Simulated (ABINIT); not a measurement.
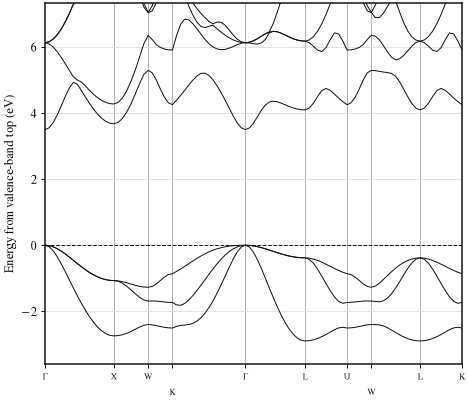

Write a caption that states what the plot shows.

Band structure of zincblende MgTe, space group F-43m, 2 atoms in the primitive cell (cubic a = 6.464 Å). Method: TB-mBJ, JTH PAW LDA v2.0, no spin polarisation, no spin-orbit coupling, 7×7×7 k mesh, 626 eV cutoff, Fermi-Dirac smearing of 0.05 eV (ABINIT 10.8.3 (patched build)). Energies are counted from the top of the valence band. The path runs straight from each named point to the next.

A wide-gap semiconductor or insulator. The gap along this path is 3.50 eV and direct: both edges lie at Γ. Three bands meet at the valence-band top at Γ: it is triply degenerate (spin aside). The top valence band spans 1.3 eV and the lowest conduction band 1.8 eV. The direct gaps are 3.50 eV at Γ, 6.56 eV at W and 5.12 eV at K.

The constant c of TB-mBJ comes from the pseudo density here, which moves gaps by up to 0.3 eV between sets of potentials. The PAW data sets were made with another functional. Spin-orbit coupling is left out, which matters for Te. The usual form of MgTe is wurtzite or NiAs-type.

The TB-mBJ band structure behind this (2 atoms in its input) took 9.7 min on one thread of Arm Neoverse V1. Launch command: `abinit run.abi > log 2>&1`. The host was shared, so the time is rough.
